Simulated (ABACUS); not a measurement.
Electronic-structure run, with input and output: Mo

Mo (1 atom in the cell), computed with Kohn-Sham DFT of a periodic cell, revPBE, GBRV ultrasoft 1.5 PBE, no spin polarisation (ABACUS 3.10.1).

The structure derives from a Materials Project entry. It belongs to a series of runs on one base structure; here: bands on the converged density.

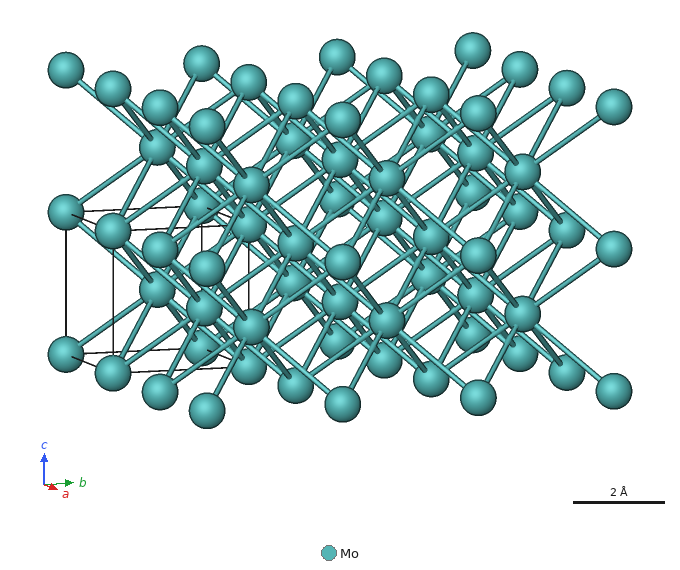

**Figure 1.** The input geometry (ball-and-stick view of the cell 2 times as large as that of the calculation, set on its symmetry axes, repeated 3 × 3 × 2, seen slightly off an axis). Near neighbours in the crystal (not all of them lie inside the picture): Mo has 8 Mo at 2.74 Å.

**Input file**
```
INPUT_PARAMETERS
suffix              Mo
calculation         nscf
basis_type          pw
pseudo_dir          ./
symmetry            -1
dft_functional      revpbe
ecutwfc             40.0
pseudo_rcut         10
nspin               1
nbands              17
ks_solver           dav
smearing_method     fd
smearing_sigma      0.00367493
scf_thr             1e-08
scf_nmax            100
mixing_type         broyden
mixing_beta         0.7
ecutrho             320.0
init_chg            file
pw_diag_thr         1e-07
out_band            1
kpar                4
```

**File STRU**
```
ATOMIC_SPECIES
Mo 95.9500 mo_pbe_v1.uspp.F.UPF

LATTICE_CONSTANT
1.8897261246

LATTICE_VECTORS
1.5838089719 1.5838089719 1.5838089719
-1.5838089719 1.5838089719 1.5838089719
-1.5838089719 -1.5838089719 1.5838089719

ATOMIC_POSITIONS
Direct

Mo
0.0
1
0.0000000000 0.0000000000 0.0000000000 1 1 1
```

**File KPT**
```
K_POINTS
8
Line
0.00000000 0.00000000 0.00000000 10 // G
-0.50000000 -0.50000000 -0.50000000 10 // H
0.00000000 0.00000000 -0.50000000 10 // N
0.00000000 0.00000000 0.00000000 10 // G
-0.25000000 0.25000000 -0.25000000 10 // P
-0.50000000 -0.50000000 -0.50000000 1 // H
-0.25000000 0.25000000 -0.25000000 10 // P
0.00000000 0.00000000 -0.50000000 1 // N
```

Run on 4 threads of Intel Xeon (Granite Rapids), 16 GiB of memory available, shared host.

Command:
```bash
OMP_NUM_THREADS=1 mpirun -np 4 abacus > log
```

**What the program printed**
```
ABACUS v3.10.1

               Atomic-orbital Based Ab-initio Computation at UStc

 ------------------------------------------------------------------------------------

 READING GENERAL INFORMATION
                           global_out_dir = OUT.Mo/
                           global_in_card = INPUT
                               pseudo_dir = ./
                              orbital_dir =
                                    DSIZE = 4
                                    GSIZE = 1

 READING UNITCELL INFORMATION
                                    ntype = 1
                  lattice constant (Bohr) = 1.88973
              lattice constant (Angstrom) = 1

 READING ATOM TYPE 1
                               atom label = Mo
                      L=0, number of zeta = 1
                      L=1, number of zeta = 1
                      L=2, number of zeta = 1
             number of atom for this type = 1

                        TOTAL ATOM NUMBER = 1
DIRECT COORDINATES
    atom                   x                   y                   z     mag                  vx                  vy                  vz
taud_Mo1            0.0000000000        0.0000000000        0.0000000000  0.0000        0.0000000000        0.0000000000        0.0000000000

                          Volume (Bohr^3) = 107.242
                             Volume (A^3) = 15.8916

 Lattice vectors: (Cartesian coordinate: in unit of a_0)
             +1.58381            +1.58381            +1.58381
             -1.58381            +1.58381            +1.58381
             -1.58381            -1.58381            +1.58381
 Reciprocal vectors: (Cartesian coordinate: in unit of 2 pi/a_0)
            +0.315695                  -0           +0.315695
            -0.315695           +0.315695                  -0
                   +0           -0.315695           +0.315695
 The esolver type has been set to : ksdft_pw

                PAO radial cut off (Bohr) = 10

 Read in pseudopotential file is mo_pbe_v1.uspp.F.UPF
                     pseudopotential type = US
          exchange-correlation functional = PBE
                 nonlocal core correction = 1
                        valence electrons = 14
                                     lmax = 2
                           number of zeta = 5
                     number of projectors = 6
                           L of projector = 0
                           L of projector = 0
                           L of projector = 1
                           L of projector = 1
                           L of projector = 2
                           L of projector = 2
 XC functional updated to : revpbe
          exchange-correlation functional = REVPBE
     initial pseudo atomic orbital number = 13

 SETUP THE ELECTRONS NUMBER
            electron number of element Mo = 14
      total electron number of element Mo = 14
            AUTOSET number of electrons:  = 14
                           occupied bands = 7
                                   NBANDS = 17
                                   NLOCAL = 9

%%%%%%%%%%%%%%%%%%%%%%%%%%%%%%%%%%%%%%%%%%%%%%%%%%%%%%%%%%%%%%%%%%%%%%%%%%%%%%%%%%%%%%%%%%%%%%%%%%%%%%%%%%
 Warning: the number of valence electrons in pseudopotential > 6 for Mo: [Kr] 4d5 5s1
 Pseudopotentials with additional electrons can yield (more) accurate outcomes, but may be less efficient.
 If you're confident that your chosen pseudopotential is appropriate, you can safely ignore this warning.
%%%%%%%%%%%%%%%%%%%%%%%%%%%%%%%%%%%%%%%%%%%%%%%%%%%%%%%%%%%%%%%%%%%%%%%%%%%%%%%%%%%%%%%%%%%%%%%%%%%%%%%%%%

 SETUP THE PLANE WAVE BASIS
 energy cutoff for charge/potential (unit:Ry) = 160
            fft grid for charge/potential = [ 24, 24, 24 ]
                        fft grid division = [ 1, 1, 1 ]
        big fft grid for charge/potential = [ 30, 30, 30 ]
                                     nbxx = 27000
                                     nrxx = 13824

 SETUP PLANE WAVES FOR CHARGE/POTENTIAL
                    number of plane waves = 3589
                         number of sticks = 321

 PARALLEL PW FOR CHARGE/POTENTIAL
     PROC   COLUMNS(POT)             PW
        1            321           3589
 --------------- sum -------------------
        1            321           3589
                            number of |g| = 68
                                  max |g| = 14.3515
                                  min |g| = 0

 energy cutoff for dense charge/potential (unit:Ry) = 320
      fft grid for dense charge/potential = [ 30, 30, 30 ]
                                     nrxx = 27000

 SETUP PLANE WAVES FOR dense CHARGE/POTENTIAL
                    number of plane waves = 10425
                         number of sticks = 645

 PARALLEL PW FOR dense CHARGE/POTENTIAL
     PROC   COLUMNS(POT)             PW
        1            645          10425
 --------------- sum -------------------
        1            645          10425
                            number of |g| = 135
                                  max |g| = 28.9023
                                  min |g| = 0

----------- Double Check Mixing Parameters Begin ------------
mixing_type: broyden
mixing_beta: 0.7
mixing_gg0: 1
mixing_gg0_min: 0.1
mixing_ndim: 8
----------- Double Check Mixing Parameters End ------------

 SETUP K-POINTS
                                    nspin = 1
                                   nkstot = 62
K-POINTS DIRECT COORDINATES
 KPOINTS    DIRECT_X    DIRECT_Y    DIRECT_Z  WEIGHT
       1  0.00000000  0.00000000  0.00000000  1.0000
       2 -0.05000000 -0.05000000 -0.05000000  1.0000
       3 -0.10000000 -0.10000000 -0.10000000  1.0000
       4 -0.15000000 -0.15000000 -0.15000000  1.0000
       5 -0.20000000 -0.20000000 -0.20000000  1.0000
       6 -0.25000000 -0.25000000 -0.25000000  1.0000
       7 -0.30000000 -0.30000000 -0.30000000  1.0000
       8 -0.35000000 -0.35000000 -0.35000000  1.0000
       9 -0.40000000 -0.40000000 -0.40000000  1.0000
      10 -0.45000000 -0.45000000 -0.45000000  1.0000
      11 -0.50000000 -0.50000000 -0.50000000  1.0000
      12 -0.45000000 -0.45000000 -0.50000000  1.0000
      13 -0.40000000 -0.40000000 -0.50000000  1.0000
      14 -0.35000000 -0.35000000 -0.50000000  1.0000
      15 -0.30000000 -0.30000000 -0.50000000  1.0000
      16 -0.25000000 -0.25000000 -0.50000000  1.0000
      17 -0.20000000 -0.20000000 -0.50000000  1.0000
      18 -0.15000000 -0.15000000 -0.50000000  1.0000
      19 -0.10000000 -0.10000000 -0.50000000  1.0000
      20 -0.05000000 -0.05000000 -0.50000000  1.0000
      21  0.00000000  0.00000000 -0.50000000  1.0000
      22  0.00000000  0.00000000 -0.45000000  1.0000
      23  0.00000000  0.00000000 -0.40000000  1.0000
      24  0.00000000  0.00000000 -0.35000000  1.0000
      25  0.00000000  0.00000000 -0.30000000  1.0000
      26  0.00000000  0.00000000 -0.25000000  1.0000
      27  0.00000000  0.00000000 -0.20000000  1.0000
      28  0.00000000  0.00000000 -0.15000000  1.0000
      29  0.00000000  0.00000000 -0.10000000  1.0000
      30  0.00000000  0.00000000 -0.05000000  1.0000
[... 32 further k points ...]

           k-point number in this process = 16
       minimum distributed K point number = 15

[... K-POINTS CARTESIAN COORDINATES: 16 rows ...]

[... K-POINTS DIRECT COORDINATES: 16 rows ...]

 SETUP PLANE WAVES FOR WAVE FUNCTIONS
     energy cutoff for wavefunc (unit:Ry) = 40
              fft grid for wave functions = [ 24, 24, 24 ]
                    number of plane waves = 683
                         number of sticks = 103

 PARALLEL PW FOR WAVE FUNCTIONS
     PROC   COLUMNS(POT)             PW
        1            103            683
 --------------- sum -------------------
        1            103            683

 SETUP NONLOCAL PSEUDOPOTENTIALS IN PLANE WAVE BASIS
 Mo non-local projectors:
 projector 1 L=0
 projector 2 L=0
 projector 3 L=1
 projector 4 L=1
 projector 5 L=2
 projector 6 L=2
      TOTAL NUMBER OF NONLOCAL PROJECTORS = 18

 Init Non-Local PseudoPotential table :
 Init Non-Local-Pseudopotential done.

                                     npwx = 470

 Make real space PAO into reciprocal space.
       max mesh points in Pseudopotential = 711
     dq(describe PAO in reciprocal space) = 0.01
                                    max q = 763

 number of pseudo atomic orbitals for Mo is 5
WARNING: norm of atomic wavefunction # 3 of atomic type Mo is 0.999994, renormalized
WARNING: norm of atomic wavefunction # 4 of atomic type Mo is 0.999746, renormalized
WARNING: norm of atomic wavefunction # 5 of atomic type Mo is 0.988774, renormalized

 -------------------------------------------
 NONSELF-CONSISTENT
 -------------------------------------------
                                 init_chg = file
 try to read charge from file
 Read in the charge density: OUT.Mo//Mo-CHARGE-DENSITY.restart

 PW ALGORITHM --------------- ION=   1  ELEC=   1--------------------------------
 k(1/62) Iter steps (avg)=11 threshold=1e-07
 k(2/62) Iter steps (avg)=14 threshold=1e-07
 k(3/62) Iter steps (avg)=13 threshold=1e-07
 k(4/62) Iter steps (avg)=18 threshold=1e-07
 k(5/62) Iter steps (avg)=12 threshold=1e-07
 k(6/62) Iter steps (avg)=11 threshold=1e-07
 k(7/62) Iter steps (avg)=20 threshold=1e-07
 k(8/62) Iter steps (avg)=12 threshold=1e-07
 k(9/62) Iter steps (avg)=13 threshold=1e-07
 k(10/62) Iter steps (avg)=19 threshold=1e-07
 k(11/62) Iter steps (avg)=12 threshold=1e-07
 k(12/62) Iter steps (avg)=29 threshold=1e-07
 k(13/62) Iter steps (avg)=20 threshold=1e-07
 k(14/62) Iter steps (avg)=16 threshold=1e-07
 k(15/62) Iter steps (avg)=12 threshold=1e-07
 k(16/62) Iter steps (avg)=14 threshold=1e-07
[... levels at 16 k points of this process ...]

 Density error is 0.00000000000
                          Error Threshold = 1.00000000000e-07
----------------------------------------------------------
     Energy           Rydberg                 eV
----------------------------------------------------------
 E_KohnSham     -139.4114506215      -1896.7900948982
 E_KS(sigma->0) -139.4112281741      -1896.7870683456
 E_Harris       -139.4114506215      -1896.7900948982
 E_band         -4.1779333322        -56.8436991820
 E_one_elec     -18.8532036777       -256.5109955713
 E_Hartree      17.9774703974        244.5960330312
 E_xc           -19.3742213339       -263.5998044546
 E_Ewald        -119.1610511124      -1621.2692747984
 E_entropy(-TS) -0.0004448949        -0.0060531052
 E_descf        0.0000000000         0.0000000000
 E_exx          0.0000000000         0.0000000000
 E_Fermi        1.5687602524         21.3440782291
----------------------------------------------------------

 charge density convergence is achieved
 final etot is -1896.7900949 eV
 EFERMI = 21.344078229 eV

 STATE ENERGY(eV) AND OCCUPATIONS    NSPIN == 1
 1/16 kpoint (Cartesian) = 0.0000 0.0000 0.0000 (459 pws)
       1       -40.3100      0.0322581
       2       -13.6015      0.0322581
       3       -13.6015      0.0322581
       4       -13.6015      0.0322581
       5        13.8460      0.0322581
       6        19.6967      0.0322581
       7        19.6967      0.0322581
       8        19.6967      0.0322581
       9        22.6583    1.24057e-13
      10        22.6583    1.24056e-13
      11        35.7531        0.00000
      12        35.7531        0.00000
      13        35.7531        0.00000
      14        47.0355        0.00000
      15        47.0355        0.00000
      16        50.3770        0.00000
      17        50.3770        0.00000

 2/16 kpoint (Cartesian) = 0.0000 0.0000 -0.031569 (446 pws)
       1       -40.2982      0.0322581
       2       -13.6492      0.0322581
       3       -13.6230      0.0322581
       4       -13.6230      0.0322581
       5        14.0630      0.0322581
       6        19.6829      0.0322581
       7        19.6829      0.0322581
       8        19.7919      0.0322581
       9        22.3740    3.65119e-11
      10        22.7578    1.69427e-14
      11        35.9837        0.00000
      12        36.1146        0.00000
      13        36.1146        0.00000
      14        44.8138        0.00000
      15        47.4323        0.00000
      16        50.1168        0.00000
      17        50.1168        0.00000

 3/16 kpoint (Cartesian) = 0.0000 0.0000 -0.063139 (458 pws)
       1       -40.2645      0.0322581
       2       -13.7794      0.0322581
       3       -13.6856      0.0322581
       4       -13.6856      0.0322581
       5        14.6776      0.0322581
       6        19.6732      0.0322581
       7        19.6732      0.0322581
       8        20.0736      0.0322581
       9        21.6188    0.000131896
      10        23.0364    6.45177e-17
      11        36.5791        0.00000
      12        37.1361        0.00000
      13        37.1361        0.00000
      14        41.6138        0.00000
      15        48.6126        0.00000
      16        49.1132        0.00000
      17        49.1132        0.00000

 4/16 kpoint (Cartesian) = 0.0000 0.0000 -0.094708 (458 pws)
       1       -40.2132      0.0322581
       2       -13.9590      0.0322581
       3       -13.7840      0.0322581
       4       -13.7840      0.0322581
       5        15.5781      0.0322581
       6        19.7425      0.0322581
       7        19.7425      0.0322581
       8        20.5310      0.0322581
       9        20.5969      0.0322581
      10        23.4330    2.31508e-20
      11        37.3542        0.00000
      12        38.6017        0.00000
      13        38.6017        0.00000
      14        38.8234        0.00000
      15        47.3513        0.00000
      16        47.3513        0.00000
      17        50.5295        0.00000

 5/16 kpoint (Cartesian) = 0.0000 0.0000 -0.12628 (450 pws)
       1       -40.1506      0.0322581
       2       -14.1474      0.0322581
       3       -13.9093      0.0322581
       4       -13.9093      0.0322581
       5        16.5596      0.0322581
       6        19.4934      0.0322581
       7        19.9705      0.0322581
       8        19.9705      0.0322581
       9        21.1440      0.0316793
      10        23.8683    3.83628e-24
      11        36.8791        0.00000
      12        38.1736        0.00000
      13        39.8510        0.00000
      14        39.8510        0.00000
      15        45.8082        0.00000
      16        45.8082        0.00000
      17        51.2993        0.00000

 6/16 kpoint (Cartesian) = 0.0000 0.0000 -0.15785 (458 pws)
       1       -40.0840      0.0322581
       2       -14.3096      0.0322581
       3       -14.0500      0.0322581
       4       -14.0500      0.0322581
       5        17.2961      0.0322581
       6        18.4351      0.0322581
       7        20.4157      0.0322581
       8        20.4157      0.0322581
       9        21.8799    7.15430e-07
      10        24.3687    1.72509e-28
      11        36.0803        0.00000
      12        38.9710        0.00000
      13        39.3168        0.00000
      14        39.3168        0.00000
      15        46.3088        0.00000
      16        46.3088        0.00000
      17        49.5643        0.00000

[... levels at 10 further k points ...]

 --------------------------------------------
 !FINAL_ETOT_IS -1896.790094898178 eV
 --------------------------------------------

 Output bands in file: OUT.Mo/BANDS_1.dat
```

**Standard output**
```
ABACUS v3.10.1

               Atomic-orbital Based Ab-initio Computation at UStc

 dft_functional readin is: revpbe
 dft_functional in pseudopot file is: PBE
 Please make sure this is what you need

%%%%%%%%%%%%%%%%%%%%%%%%%%%%%%%%%%%%%%%%%%%%%%%%%%%%%%%%%%%%%%%%%%%%%%%%%%%%%%%%%%%%%%%%%%%%%%%%%%%%%%%%%
 Warning: the number of valence electrons in pseudopotential > 6 for Mo: [Kr] 4d5 5s1
 Pseudopotentials with additional electrons can yield (more) accurate outcomes, but may be less efficient.
 If you're confident that your chosen pseudopotential is appropriate, you can safely ignore this warning.
%%%%%%%%%%%%%%%%%%%%%%%%%%%%%%%%%%%%%%%%%%%%%%%%%%%%%%%%%%%%%%%%%%%%%%%%%%%%%%%%%%%%%%%%%%%%%%%%%%%%%%%%%

 UNIFORM GRID DIM        : 24 * 24 * 24
 UNIFORM GRID DIM(BIG)   : 30 * 30 * 30
 UNIFORM GRID DIM(DENSE) : 30 * 30 * 30
 ---------------------------------------------------------
 ---------------------------------------------------------
 SPIN    KPOINTS         PROCESSORS  THREADS
 1       62              4           4
 ---------------------------------------------------------
 Use plane wave basis
 ---------------------------------------------------------
 ELEMENT NATOM       XC
 Mo      1
 ---------------------------------------------------------
 Initial plane wave basis and FFT box
 ---------------------------------------------------------
 -------------------------------------------
 NONSELF-CONSISTENT :
 -------------------------------------------
 START CHARGE      : file
 ITER       ETOT/eV          EDIFF/eV         DRHO     TIME/s
 DA1     -1.89679009e+03   0.00000000e+00   0.0000e+00   0.54
```

**Summary**

| quantity | value |
| --- | --- |
| outcome | converged |
| space group (tolerance 0.01 Å) | Im-3m (229) |
| electrons treated | 14 |
| Fermi energy of the self-consistent step | 21.120 eV |
| wall time | 1.2 s (CPU time 4.3 s) |
| peak memory | 0.36 GiB |
